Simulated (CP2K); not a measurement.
System: Al₂Au (space group Fm-3m).

Calculation (CP2K 2026.2): DFT in Gaussian orbitals with a plane-wave density, no spin polarisation; energies at scaled volumes of the given cell, shape and fractions fixed, counted from the fit's minimum, third-order Birch-Murnaghan fit. All runs: no spin polarisation.

```
       setting        value
        k mesh        8×8×8
   occupations  Fermi–Dirac
density cutoff      6803 eV
```

Settings that differ: PBEsol: potentials GTH-PBE-with-UZH-TZVP-basis, smearing width 0.05 eV; LDA: potentials GTH-PADE-with-UZH-TZVP-basis, smearing width 0.1 eV.

Predict the pressure against volume, with one curve for each functional. The cases: PBEsol; LDA.

The fitted equilibrium volumes, smallest first, are LDA 17.667, PBEsol 18.470 Å³/atom. The fitted bulk moduli, smallest first, are PBEsol 107.2, LDA 116.3 GPa. For PBEsol, the pressure falls from 11.57 GPa at volume 16.92 Å³/atom to −3.22 GPa at 19.08 Å³/atom, and changes sign near 18.47 Å³/atom. For LDA, the pressure falls from 5.57 GPa at volume 16.92 Å³/atom to −7.46 GPa at 19.08 Å³/atom, and changes sign near 17.67 Å³/atom.

PBEsol:
```csv
volume (Å³/atom),pressure (GPa)
16.92,11.57
17.28,8.37
17.64,5.50
18.00,2.94
18.36,0.65
18.72,-1.39
19.08,-3.22
```

LDA:
```csv
volume (Å³/atom),pressure (GPa)
16.92,5.57
17.28,2.72
17.64,0.19
18.00,-2.07
18.36,-4.08
18.72,-5.87
19.08,-7.46
```

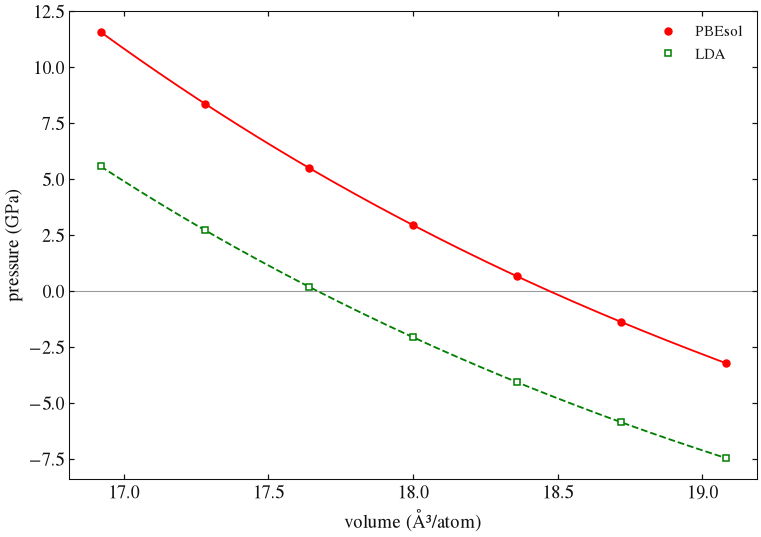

Caveats: spin-orbit coupling left out, heavy elements.

Wall times with 3 atoms in the input: LDA equation of state, 6.4 min; PBEsol equation of state, 8.3 min. They ran on one thread of Arm Neoverse V2. This isn't a like-for-like benchmark. The hosts were shared with other jobs, which can slow a run.
